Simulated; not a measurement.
Take the following structure.

```yaml
crystal:
  lattice:
    - [4.05474, 0.00000, 0.00000]
    - [-2.02737, 3.51151, 0.00000]
    - [0.00000, 0.00000, 19.90303]
  atoms:
    - { symbol: In, position: [0.33333, 0.66667, 0.16619] }
    - { symbol: Ga, position: [0.66667, 0.33333, 0.33317] }
    - { symbol: P, position: [0.66667, 0.33333, 0.21378] }
    - { symbol: P, position: [0.33333, 0.66667, 0.03686] }
    - { symbol: In, position: [0.00000, 0.00000, 0.49953] }
    - { symbol: Ga, position: [0.33333, 0.66667, 0.66650] }
    - { symbol: P, position: [0.33333, 0.66667, 0.54711] }
    - { symbol: P, position: [0.00000, 0.00000, 0.37019] }
    - { symbol: In, position: [0.66667, 0.33333, 0.83286] }
    - { symbol: Ga, position: [0.00000, 0.00000, 0.99984] }
    - { symbol: P, position: [0.00000, 0.00000, 0.88044] }
    - { symbol: P, position: [0.66667, 0.33333, 0.70353] }
```

> What would you see if this were drawn?

Composition: InGaP2. It belongs to space group R3m (No. 160) and has a rhombohedral (trigonal R) lattice. With Z = 3, the cell contains 3 In, 3 Ga, 6 P. Each In atom has four P in a tetrahedral arrangement at 2.53 to 2.57 Å around it. About every Ga there are four P in a tetrahedral arrangement at 2.38 to 2.45 Å. P takes two kinds of site: 3a with three In and one Ga in a distorted tetrahedral arrangement (2.53 Å to In, 2.38 Å to Ga); 3a with three Ga and one In in a tetrahedral arrangement (2.45 Å to Ga, 2.57 Å to In). The bonds build a three-dimensional framework.

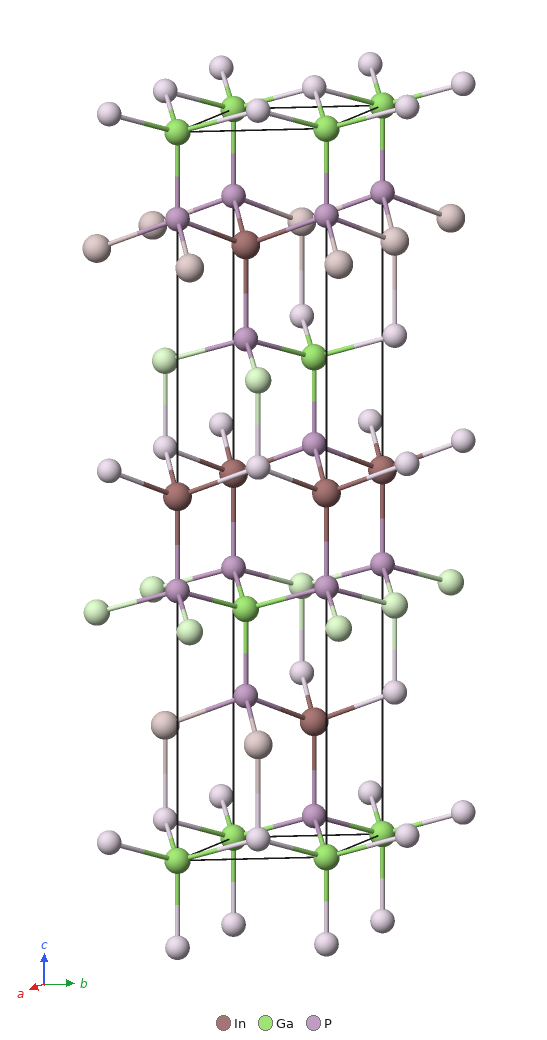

View slightly off an axis, drawn as a ball-and-stick model. Thin lines show the conventional unit cell, with boundary atoms drawn in all their periodic places. Bonded neighbours in the next cells are drawn too, in fainter colours.

The structure was taken from a structure listed in the Materials Project. The atoms were relaxed in a fixed cell with DFT PBE, scalar-relativistic, plane waves, PAW.

The PBE relaxation behind this (4 atoms in its input) took 82 s on one thread of AMD EPYC 7R43 (Zen 3), with a peak memory of 0.68 GiB. The command was `dft run input.yaml --threads 1 --pin off --max-ram 2560MiB --backend cpu --events-out ev --progress --plain --runs-dir out`. The host was shared, and the program was a development build.
